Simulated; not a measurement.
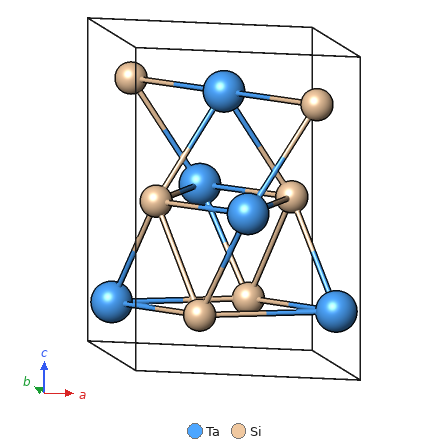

System: TaSi₂, space group P6_222 (No. 180). The picture shows the cell.

Starting cell:
```xyz
9
Lattice="4.7609 0.0000 0.0000 -2.3804 4.1230 0.0000 0.0000 0.0000 6.5558" Properties=species:S:1:pos:R:3 pbc="T T T"
Ta    2.3804    0.0000    3.2779
Ta    1.1902    2.0615    5.4632
Ta   -1.1902    2.0615    1.0926
Si    0.0000    1.3133    3.2779
Si    3.6235    0.6567    5.4632
Si    1.2431    3.4664    1.0926
Si    2.3804    2.8097    3.2779
Si   -1.2431    3.4664    5.4632
Si    1.1374    0.6567    1.0926
```

Displacement pattern for amplitude 1 (x, y, z for each atom, in the order of the cell):
| atom | x | y | z |
| --- | --- | --- | --- |
| Ta1 | 0.00 | 0.00 | 0.00 |
| Ta2 | 0.00 | 0.00 | −0.12 |
| Ta3 | 0.00 | 0.00 | 0.12 |
| Si4 | 0.00 | 1.00 | 0.00 |
| Si5 | 0.46 | −0.21 | −0.22 |
| Si6 | 0.46 | 0.21 | 0.22 |
| Si7 | 0.00 | −1.00 | 0.00 |
| Si8 | −0.46 | 0.21 | −0.22 |
| Si9 | −0.46 | −0.21 | 0.22 |

Method: a normal mode of the cell frozen into a crystal at growing amplitude, by plane-wave density functional theory with PAW datasets, free energies less that of the undisturbed cell; scalar-relativistic. Level: PBEsol, no spin polarisation.

```
       setting                   value
   wave cutoff                  420 eV
        k mesh                 12×12×6
   occupations                Gaussian
smearing width                 0.15 eV
       k shift  (0, 0, 0) (mesh steps)
         start                 relaxed
```

Describe the result: the energy change and force along the mode against mode amplitude. The mode amplitude takes the values −0.200, −0.150, −0.100, −0.050, 0.000, 0.050, 0.100, 0.150, 0.175, 0.200 Å.

The energy rises on both sides of the starting structure, which is therefore the lowest of these points. The energy change is 771.5 meV/cell at mode amplitude −0.200 Å and 606.0 meV/cell at 0.200 Å; the lowest computed point is at mode amplitude 0.000 Å (0.0 meV/cell), in a single well. The force along the mode falls from 8.9 eV/Å at mode amplitude −0.200 Å to −6.1 eV/Å at 0.200 Å, and changes sign near 0.000 Å. The harmonic force constant k (E = k x²/2 near the start) is 31.4 eV/Å². The phonon wavenumber is 300 cm⁻¹.

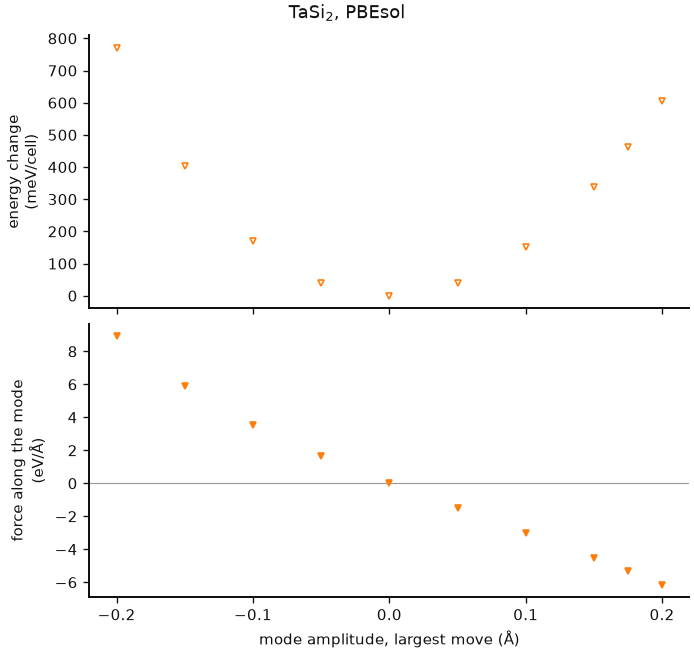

Run times: 10 of the runs behind this (PBEsol single point; inputs of 9 atoms) took 16 to 24 s of wall time each (median 18 s), on 2 threads of Arm Neoverse V2 or Intel Xeon 6975P-C (Granite Rapids). Launch command: `dft run input.yaml --threads 2 --pin off --max-ram 5120MiB --backend cpu --events-out ev --progress --plain --runs-dir out`. The hosts were shared with other jobs. The program was a development build.
